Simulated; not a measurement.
## Run report: InP, single-point calculation (part 2 of 2)

Continued. System: InP (slab, 20 atoms in the cell). Method: DFT PBEsol, scalar-relativistic, plane waves, PAW, no spin polarisation; cutoff 420 eV, 8×4×1 k-mesh, Gaussian smearing of 0.05 eV. The structure derives from an entry of the Crystallography Open Database. It belongs to a series of runs on one base structure; here: (2 1 1) slab cut from the bulk.

Geometry of the input (Å; fractional positions):
```
4.1565  0.0000  0.0000
0.0000  10.1813  0.0000
0.0000  0.0000  25.7989
In 0.5000  0.6667  0.2907
P  0.5000  0.4167  0.2907
In 0.0000  0.3333  0.3372
P  0.0000  0.0833  0.3372
In 0.5000  0.0000  0.3837
P  0.5000  0.7500  0.3837
In 0.0000  0.6667  0.4302
P  0.0000  0.4167  0.4302
In 0.5000  0.3333  0.4767
P  0.5000  0.0833  0.4767
In 0.0000  0.0000  0.5233
P  0.0000  0.7500  0.5233
In 0.5000  0.6667  0.5698
P  0.5000  0.4167  0.5698
In 0.0000  0.3333  0.6163
P  0.0000  0.0833  0.6163
In 0.5000  0.0000  0.6628
P  0.5000  0.7500  0.6628
In 0.0000  0.6667  0.7093
P  0.0000  0.4167  0.7093
```

Output, continued
```
--- Forces (eV/Å), atoms counted from 1 ---
  atom   1  In     0.00000000    -0.79312650     0.32753528
  atom   2  P      0.00000000     0.05423780    -0.47764760
  atom   3  In     0.00000000     0.16308190    -0.16975576
  atom   4  P      0.00000000    -0.26627549     0.00432289
  atom   5  In     0.00000000     0.47871213    -0.48617873
  atom   6  P      0.00000000     0.37026893     0.20065194
  atom   7  In     0.00000000    -0.41985070    -0.19495350
  atom   8  P      0.00000000     0.09075947     0.33118476
  atom   9  In     0.00000000     0.16977883    -0.18431555
  atom  10  P      0.00000000     0.00274273     0.53519069
  atom  11  In     0.00000000    -0.01020792    -0.47322385
  atom  12  P      0.00000000     0.14470413     0.29124353
  atom  13  In     0.00000000    -0.35664938    -0.45284397
  atom  14  P      0.00000000    -0.06722269    -0.06524371
  atom  15  In     0.00000000     0.72781290     0.22692612
  atom  16  P      0.00000000     0.23834761     0.71763759
  atom  17  In     0.00000000    -0.05968944    -0.69142022
  atom  18  P      0.00000000     0.71290993     0.92967878
  atom  19  In     0.00000000    -1.35400080    -0.89928101
  atom  20  P      0.00000000     0.17366743     0.53045138
  max |Σ_I F_I| component: 4.09e-5 eV/Å
--- Stress (GPa, compression-positive) ---
       -0.454227       0.000000       0.000000
        0.000000      -0.672642       0.139467
        0.000000       0.139467       0.397582
  P = ⅓ Tr σ = -0.2431 GPa (-2.431 kbar)
--- Band table (eV; the first three rows and the last of 15) ---
  k-point 0: bands = ["-14.3479", "-14.2954", "-14.2571", "-14.1796", "-14.1354", "-14.1332", "-14.0787", "-14.0756", "-14.0611", "-14.0078", "-13.9674", "-13.9431", "-13.9275", "-13.8923", "-13.8667", "-13.8437", "-13.8392", "-13.8280", "-13.7786", "-13.7526", "-13.7280", "-13.7193", "-13.7107", "-13.6845", "-13.6811", "-13.6621", "-13.6561", "-13.6543", "-13.6219", "-13.6194", "-13.5774", "-13.5695", "-13.5558", "-13.5325", "-13.5070", "-13.4793", "-13.4509", "-13.4298", "-13.3596", "-13.3315", "-13.2385", "-13.2068", "-13.1141", "-13.1093", "-13.0544", "-13.0432", "-13.0209", "-13.0036", "-12.9190", "-12.9003", "-10.9820", "-10.3693", "-10.0417", "-9.7309", "-9.6514", "-9.4594", "-9.1146", "-8.7707", "-8.3186", "-8.2652", "-5.1172", "-4.9697", "-4.7035", "-4.3940", "-4.3115", "-3.9824", "-3.9411", "-3.6399", "-2.2832", "-2.2012", "-1.9915", "-1.9137", "-1.8494", "-1.4505", "-1.2968", "-1.2202", "-1.0820", "-1.0201", "-0.7507", "-0.6661", "-0.5487", "-0.4971", "-0.2578", "-0.0798", "-0.0138", "0.0656", "0.1573", "0.5078", "0.6152", "0.7175", "0.9759", "1.2288", "1.4055", "2.2368", "2.4130", "2.6455", "2.7887", "2.8271", "2.8965", "3.0051", "3.1590", "3.4233", "3.6038", "4.0964", "4.3659", "4.5043", "4.5856", "4.7123", "4.7972", "4.8452"]
  k-point 1: bands = ["-14.3478", "-14.2955", "-14.2571", "-14.1797", "-14.1354", "-14.1334", "-14.0787", "-14.0756", "-14.0613", "-14.0075", "-13.9675", "-13.9431", "-13.9275", "-13.8926", "-13.8666", "-13.8434", "-13.8392", "-13.8283", "-13.7790", "-13.7526", "-13.7282", "-13.7192", "-13.7105", "-13.6843", "-13.6811", "-13.6614", "-13.6559", "-13.6546", "-13.6220", "-13.6194", "-13.5774", "-13.5699", "-13.5557", "-13.5327", "-13.5069", "-13.4790", "-13.4509", "-13.4298", "-13.3596", "-13.3315", "-13.2383", "-13.2072", "-13.1138", "-13.1092", "-13.0546", "-13.0431", "-13.0209", "-13.0037", "-12.9190", "-12.9003", "-10.9180", "-10.3609", "-10.2513", "-9.7650", "-9.6245", "-9.3717", "-9.0666", "-8.7454", "-8.3011", "-8.2074", "-5.1998", "-5.0238", "-4.9216", "-4.6427", "-4.5461", "-3.8690", "-3.5136", "-3.0019", "-2.5447", "-2.3258", "-2.1730", "-1.7974", "-1.6031", "-1.4058", "-1.3186", "-1.2759", "-1.1793", "-0.9024", "-0.7999", "-0.6794", "-0.6575", "-0.4501", "-0.3498", "-0.1190", "-0.0819", "0.1295", "0.2203", "0.5658", "0.6186", "0.7233", "1.0258", "1.2024", "1.4101", "2.1509", "2.3326", "2.5720", "2.6771", "2.8550", "2.9964", "3.0268", "3.2074", "3.3480", "3.6124", "3.9569", "4.1585", "4.4544", "4.6280", "4.7255", "4.8590", "4.9300"]
  k-point 2: bands = ["-14.3477", "-14.2956", "-14.2571", "-14.1797", "-14.1354", "-14.1335", "-14.0787", "-14.0755", "-14.0615", "-14.0072", "-13.9675", "-13.9431", "-13.9275", "-13.8928", "-13.8665", "-13.8431", "-13.8392", "-13.8286", "-13.7794", "-13.7526", "-13.7284", "-13.7192", "-13.7104", "-13.6842", "-13.6811", "-13.6606", "-13.6554", "-13.6551", "-13.6222", "-13.6194", "-13.5774", "-13.5702", "-13.5556", "-13.5330", "-13.5067", "-13.4788", "-13.4510", "-13.4298", "-13.3596", "-13.3315", "-13.2381", "-13.2076", "-13.1135", "-13.1092", "-13.0548", "-13.0429", "-13.0208", "-13.0037", "-12.9190", "-12.9004", "-10.8078", "-10.5313", "-10.2261", "-9.8943", "-9.6107", "-9.2442", "-9.0690", "-8.6995", "-8.2762", "-8.1559", "-5.3564", "-5.1519", "-4.9918", "-4.8064", "-4.4797", "-3.8956", "-3.0926", "-2.6900", "-2.5710", "-2.3680", "-1.9842", "-1.8625", "-1.7155", "-1.6101", "-1.4396", "-1.3301", "-1.1560", "-0.8945", "-0.7432", "-0.6326", "-0.5918", "-0.4210", "-0.3640", "-0.1615", "-0.1543", "0.1808", "0.2350", "0.5836", "0.6214", "0.6744", "1.0949", "1.1569", "1.4147", "2.0160", "2.3943", "2.5434", "2.6765", "2.7670", "2.9732", "3.0229", "3.2476", "3.4237", "3.5819", "3.7360", "4.2412", "4.3578", "4.6683", "4.6865", "4.7843", "4.8719"]
  k-point 14: bands = ["-14.3657", "-14.3340", "-14.2406", "-14.1799", "-14.1641", "-14.1189", "-14.0863", "-14.0608", "-14.0390", "-14.0008", "-13.9647", "-13.9504", "-13.9370", "-13.8741", "-13.8697", "-13.8519", "-13.8370", "-13.8259", "-13.7777", "-13.7603", "-13.7348", "-13.7112", "-13.6915", "-13.6908", "-13.6864", "-13.6772", "-13.6655", "-13.6489", "-13.6159", "-13.6145", "-13.5776", "-13.5562", "-13.5518", "-13.5107", "-13.4867", "-13.4743", "-13.4586", "-13.4399", "-13.3546", "-13.3333", "-13.2236", "-13.1945", "-13.1427", "-13.0972", "-13.0515", "-13.0311", "-13.0121", "-13.0015", "-12.9235", "-12.8983", "-9.6340", "-9.5754", "-9.2308", "-9.2175", "-9.0394", "-8.7317", "-8.7242", "-8.2665", "-7.9201", "-7.8882", "-5.4052", "-5.2844", "-5.2619", "-5.0734", "-4.9832", "-4.7741", "-4.6869", "-4.4109", "-4.2147", "-3.6428", "-2.5905", "-2.5572", "-2.4122", "-2.3365", "-2.2341", "-2.1273", "-1.8416", "-1.8207", "-1.7529", "-1.4947", "-1.3103", "-1.3063", "-1.1671", "-1.0410", "-0.6639", "-0.5984", "-0.1069", "-0.0851", "0.4107", "0.4657", "0.7835", "0.8074", "0.9830", "1.2761", "2.7102", "2.8062", "3.1953", "3.2191", "3.4111", "3.5107", "3.6078", "3.6978", "3.9178", "3.9417", "4.2499", "4.3251", "4.6720", "4.7548", "4.8795", "5.0719"]
```

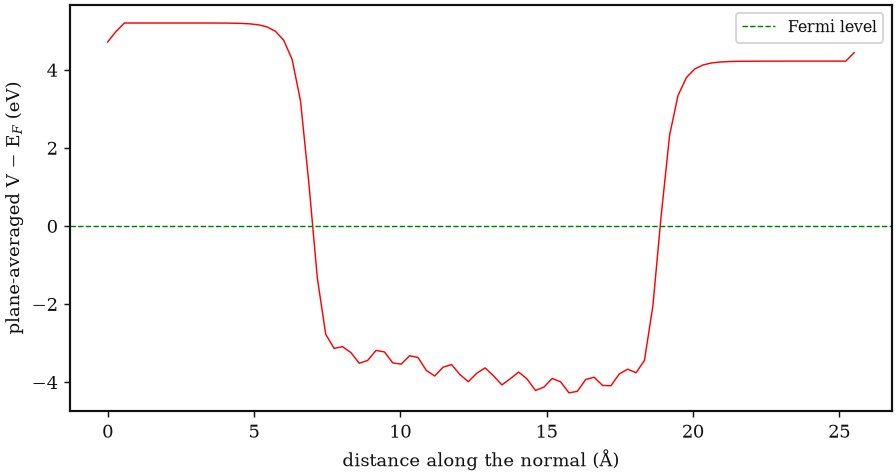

Figure 1. Plane average of the electrostatic potential energy of an electron across the cell, from the Fermi level. The vacuum level lies 4.22 eV above the Fermi level on the upper side and 5.20 eV on the lower.

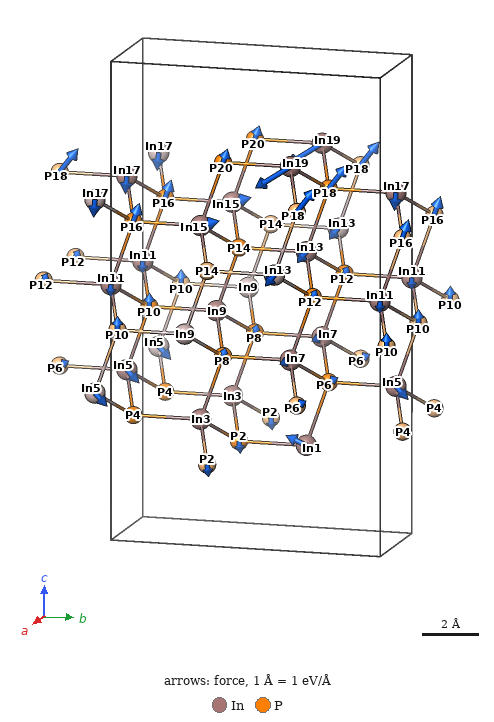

Figure 2. Forces on the atoms as blue arrows (ball-and-stick view of the cell of the calculation, with the vacuum cut short, seen slightly off an axis; neighbours outside the cell are drawn fainter; atoms are numbered from 1 in the order of the input); the smallest are left out. The largest act on In19 (1.63 eV/Å); P18 (1.17 eV/Å); In1 (0.86 eV/Å); In15 (0.76 eV/Å), among others. The geometry is not a stationary point of this energy.

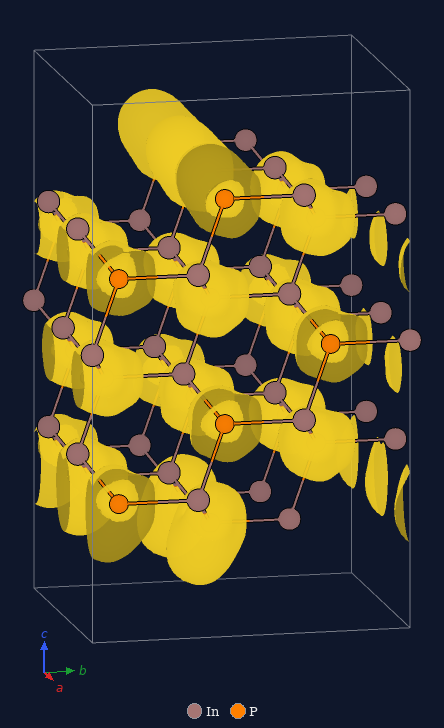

Figure 3. Isosurface of the ELF at 0.7 (yellow), seen slightly off an axis. Only the valence region is drawn (cores and ρ < 0.01 e/Å³ removed). Sticks mark near contacts. Profiles from the grid: In–P (2.55 Å): the ELF is about 0.50 at the midpoint. The fields are those of the smooth PAW valence density.

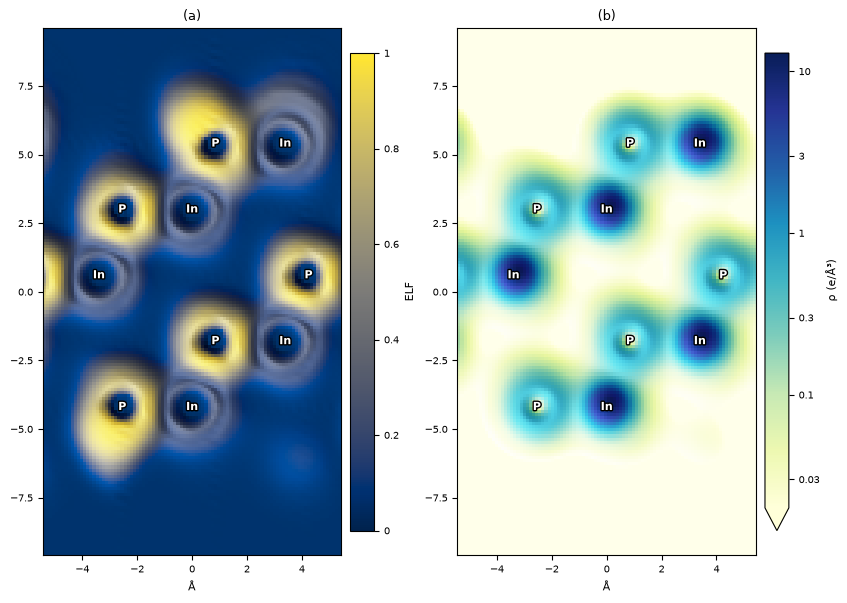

Figure 4. (a) ELF; (b) valence electron density on the (100) plane of the calculation cell, a cut from vacuum to vacuum. Atoms in the plane: In and P. In–P (2.55 Å): ρ at the midpoint is about 0.44 e/Å³; the ELF is about 0.50 at the midpoint. The density dies away to nearly zero in the vacuum.

Timing: the PBEsol single point behind this (20 atoms in its input) took 88 s on 2 threads of Intel Xeon 6975P-C (Granite Rapids), with a peak memory of 2.4 GiB. Command: `dft run input.yaml --threads 2 --pin off --max-ram 5120MiB --backend cpu --events-out ev --progress --plain --runs-dir out`. The host was shared, and the program was a development build.
